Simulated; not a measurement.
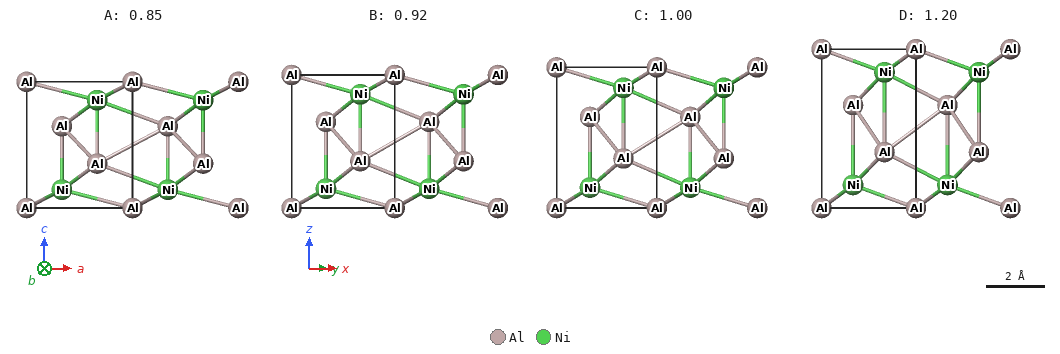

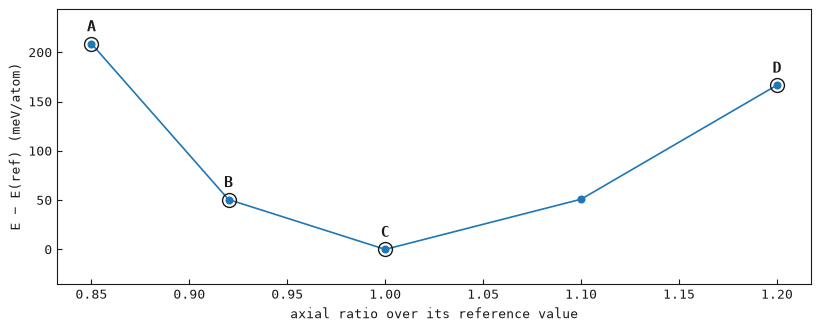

Energy scan for a crystal of Al$_{3}$Ni$_{2}$ (P-3m1), in which the ratio of the cell's length along z to its lengths across, counted as 1 for the reference, is changed at fixed volume (a c/a path), with the atoms kept at their fractional coordinates. x, y and z are the Cartesian axes of the input. The lettered frames are marked on the plot. Style: ball-and-stick. Shown: the cell of the calculation, repeated 2 × 2 × 1 with one cell outlined, along the b axis.

Theory: DFT PBEsol, scalar-relativistic, plane waves, PAW. Settings: plane-wave cutoff 420 eV; k-point mesh 18 × 18 × 12; occupations gaussian; smearing width 0.15 eV; no spin polarisation. Energies (free energies at the smearing named) are counted from the relaxed crystal.

**Read off the main features of the energy profile.**

Of the computed points the lowest is at the relative ratio 1.00, 0.0 meV/atom. The end points stand at 208.7 meV/atom (0.85) and 166.7 meV/atom (1.20). The distortion keeps the space group P-3m1. At the relative ratio 1.20 the cell of the drawing goes a 4.003 → 3.767 Å, b 4.003 → 3.767 Å, c 4.859 → 5.488 Å.

Timing: 5 of the runs behind this (PBEsol single point; inputs of 5 atoms) needed 35 to 51 s of wall time each (median 38 s), on one thread of Arm Neoverse V2. Launch command: `dft run input.yaml --threads 1 --pin off --max-ram 2560MiB --backend cpu --events-out ev --progress --plain --runs-dir out`. The hosts were shared, and the program was a development build.
